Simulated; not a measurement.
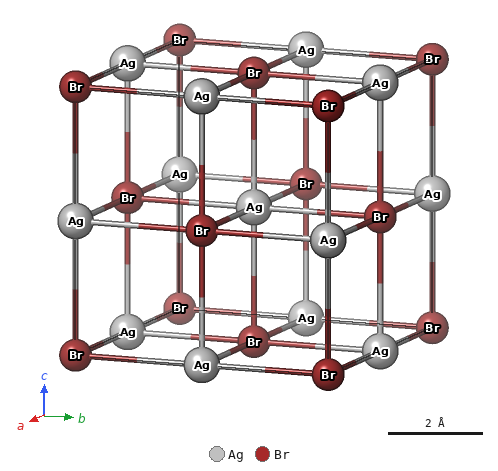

View slightly off an axis, drawn as a ball-and-stick model. The edges of the conventional unit cell are marked. Cell: a = 5.84 Å, b = 5.84 Å, c = 5.84 Å, α = 90.00°, β = 90.00°, γ = 90.00°.

The starting point was a structure as deposited in the Crystallography Open Database. Earlier steps of the study, as a rule a relaxation of our own, may have changed the cell and positions, so they can lie some per cent off the listed ones. An electronic-structure calculation with the program was run on it.

> What structure is drawn here?

Its composition is AgBr. It is face-centred cubic, space group Fm-3m (No. 225). The structure type is rock salt (NaCl type). One cell contains 4 Ag, 4 Br, 8 atoms in all. Around each Ag lie six Br in an octahedral arrangement at about 2.9 Å. The Br atoms are each bonded to six Ag in an octahedral arrangement at about 2.9 Å. The bonds build a three-dimensional framework.

Setup: DFT PBE, scalar-relativistic, plane waves, PAW; a 420 eV plane-wave basis, k-points about 0.19 Å⁻¹ apart, Gaussian smearing of 0.05 eV, no spin polarisation.

> Predict the gap.

A semiconductor at this level, with a gap of 0.69 eV, indirect.

> What are the atomic charges by Bader's partition?

Ag +0.48 e; Br -0.48 e.

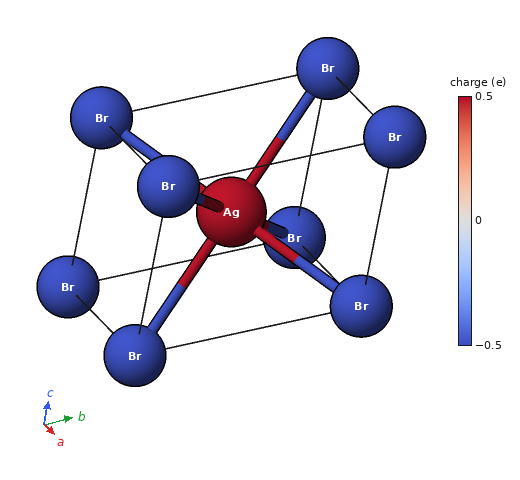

The atoms coloured by those charges. The run's cell of 2 atoms is drawn, so axes and origin can differ from the first picture.

> Can this geometry be taken as optimised?

Yes. All forces vanish to within 0.01 eV/Å. The pressure is 0.0 GPa, close to zero.

Cost: a run of the PBE single point behind this (2 atoms in its input) needed 4.6 s (wall time) on 4 threads of AMD EPYC 7R43 (Zen 3), with a peak memory of 0.42 GiB. Launch command: `dft run input.yaml --threads 4 --pin off --max-ram 7168MiB --backend cpu --events-out ev --progress --plain --runs-dir out`. The host was shared with other jobs. The program was a development build.
